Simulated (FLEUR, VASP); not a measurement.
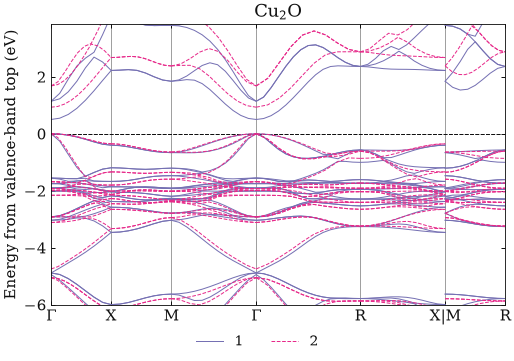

Band structures of Cu2O, space group Pn-3m (No. 224), 6 atoms in the cell (cubic a = 4.260 Å), by two methods on the same cell. Each is counted from its own valence-band top.

### Which curve is which? The methods: PBEsol (FLEUR), LAK (VASP).

1 is PBEsol (FLEUR); 2 is LAK (VASP). PBEsol (FLEUR) gives a gap of 0.50 eV along the path and LAK (VASP) gives a gap of 0.93 eV along the path.

Settings. PBEsol (FLEUR): all-electron, no spin polarisation, no spin-orbit coupling, 6×6×6 k mesh, Fermi-Dirac smearing of 0.05 eV (FLEUR MaX-R8.1 (later development tree)). LAK (VASP): VASP PAW PBE potentials, release 64 (Cu, O), no spin polarisation, no spin-orbit coupling, 6×6×6 k mesh, 520 eV cutoff, Fermi-Dirac smearing of 0.05 eV (VASP).

The two runs differ in program as well. LDA, GGA and most meta-GGA functionals understate gaps. LAK (VASP): the PAW data sets were made with another functional.

Wall times: PBEsol band structure in FLEUR, 8.1 min on one thread of Arm Neoverse V1. The hosts were shared, so the times are rough.
